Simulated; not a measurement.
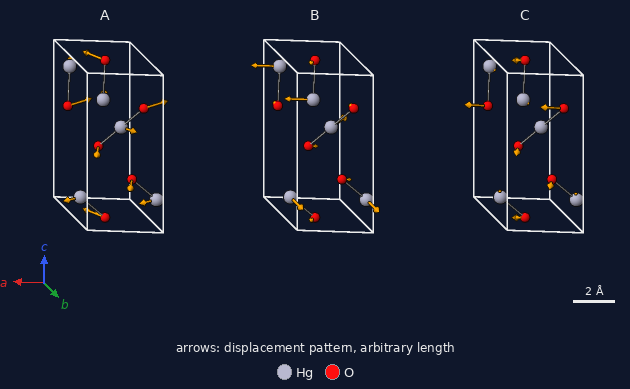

Modes of crystalline HgO, space group P3₁21 (No. 152), at the zone centre (one member of each degenerate set). The orange arrows give the relative displacements of the atoms. A ball-and-stick model of the cell of the calculation, seen from a free direction.

The calculation used an electronic-structure code, DFT PBE, scalar-relativistic, plane waves, PAW.

Frequencies are those without the non-analytic (LO–TO) term.

Q: Give the symmetry species and the selection rules of each.

A: A is A₂, infrared-active by symmetry (29 cm⁻¹). B is A₁, Raman-active by symmetry (65 cm⁻¹). C is E, infrared- and Raman-active by symmetry (163 cm⁻¹).

The PBE phonon run behind this needed 6.7 min of wall time on 2 threads (processor not recorded). The program was a development build.
